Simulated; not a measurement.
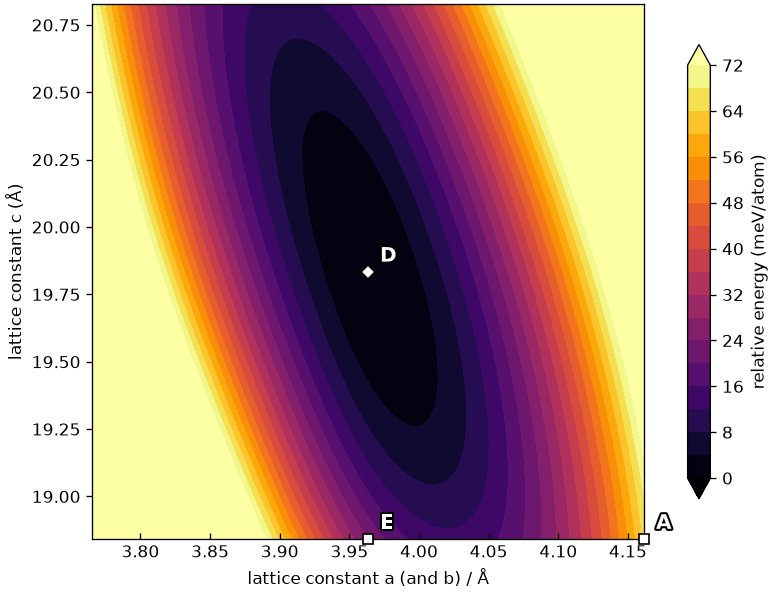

TePt (R-3m, No. 166; 4 atoms in the cell). 
- The energy is mapped over the lattice constants a and c of the conventional cell.
- The first coordinate is: lattice constant a (and b); the second: lattice constant c.
- Nothing is relaxed (fractional coordinates fixed).
- The scan uses a 5 × 5 grid.
- All energies are given in meV/atom relative to the lowest grid point.
- All numbers below come from DFT PBEsol, scalar-relativistic, plane waves, PAW. Settings: cutoff 420 eV, k-mesh 12×12×12, gaussian smearing 0.15 eV, no spin polarisation.

Drawn: filled contours, one colour for all values above the top of the scale, lettered points. Between grid points the surface is interpolated.

Rank the lettered points by energy, lowest first.

D (0 meV/atom), E (24 meV/atom), A (65 meV/atom).

PAW datasets: the set soft_1.

The run behind this (4 atoms in its input) took 15 min (wall time) on 2 threads of Arm Neoverse N1. The host was shared, and the program was a development build.
